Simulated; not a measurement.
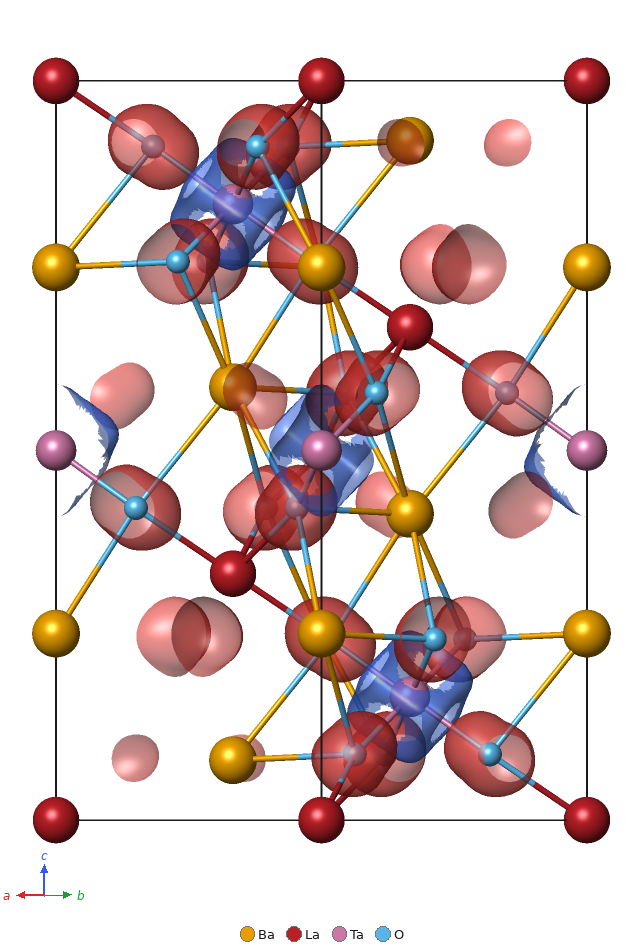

*Ba₂LaTaO₆. Bonding charge density, ρ(crystal) − Σ ρ(neutral atoms): red surfaces at +0.08 and blue ones at −0.08 e/Å³, in the conventional cell seen along [110] (the regions close to the nuclei are left out). Cores are masked to 1.0 Å (Ba), 1.0 Å (La), 1.0 Å (Ta) and 0.6 Å (O).*

Space group R-3. The cell comes from a database of computed structures, not from a measurement.

Level of theory: DFT PBE, scalar-relativistic, plane waves, PAW.

Core electrons are frozen (PAW), so the fields are smoothed inside the atomic spheres.

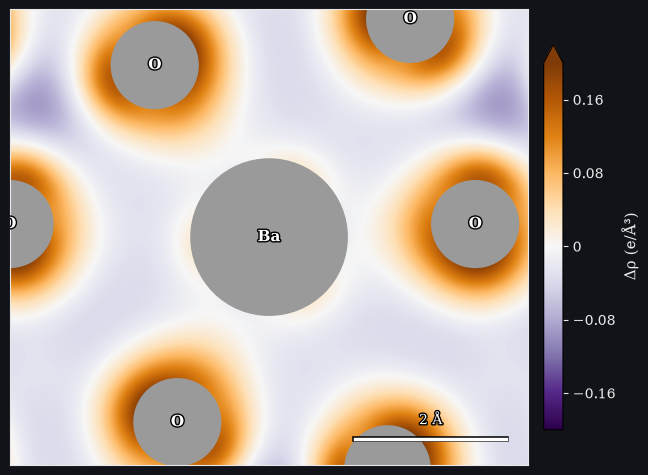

Also shown: a map on the (001) plane of the conventional cell, with grey discs over the atomic cores.

Q: What does the deformation density say about the bonding?

A: O–Ta (2.02 Å): Δρ is +0.06 e/Å³ at the midpoint (inside or at the edge of a masked core, so read it with care) (this contact isn't in the plane drawn).
La–O (2.40 Å): Δρ is +0.03 e/Å³ at the midpoint (close to a masked core, so read it with care) (this contact isn't in the plane drawn).
Ba–O (2.75 Å): Δρ is +0.008 e/Å³ at the midpoint, so little or no bond charge builds up halfway.
Over the whole cell, outside the masked cores, the largest gain lies at the edge of the masked core of O, and the largest loss lies at the edge of the masked core of Ta.
The rearranged charge, half the integral of |Δρ|, is about 0.30 e an atom.
Bader charges: Ba +1.54, La +2.03, Ta +2.88 and O −1.33 e.

The run behind this (10 atoms in its input) took 39 s of wall time on 2 threads of Arm Neoverse V2, with a peak memory of 0.64 GiB. Command: `dft run input.yaml --threads 2 --pin off --max-ram 4096MiB --backend cpu --events-out ev --progress --plain --runs-dir out`. The host was shared, so the time is rough. The program was a development build.
